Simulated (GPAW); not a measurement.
System: SiMo₃ (space group Pm-3n).

How it was computed, with GPAW 26.7.0: PAW DFT in plane waves, on a grid or in atomic orbitals, no spin polarisation; energies at scaled volumes of the given cell, shape and fractions fixed, counted from the fit's minimum, third-order Birch-Murnaghan fit. All runs: no spin polarisation.

```json
{"setting": "k mesh", "value": "5×5×5"}
{"setting": "occupations", "value": "Fermi–Dirac"}
{"setting": "smearing width", "value": "0.05 eV"}
{"setting": "potentials", "value": "GPAW PAW data sets (gpaw data 1.2.1)"}
{"setting": "wave cutoff", "value": "600 eV"}
```

Describe the result: the energy against volume, with one curve for each functional. The cases: LDA; PBE.

The fitted equilibrium volumes, smallest first, are LDA 14.044, PBE 14.723 Å³/atom. The fitted bulk moduli, smallest first, are PBE 246.5, LDA 277.5 GPa.

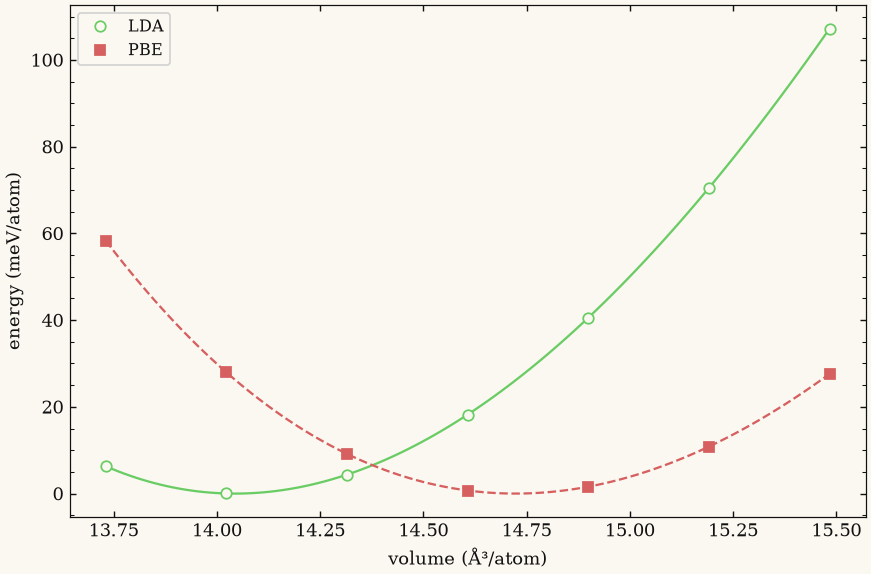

Wall times with 8 atoms in the input: LDA equation of state, 8 min; PBE equation of state, 8 min. They ran on one thread of Arm Neoverse V2. Each time covers all that its run computed. The hosts were shared, so the times are rough.
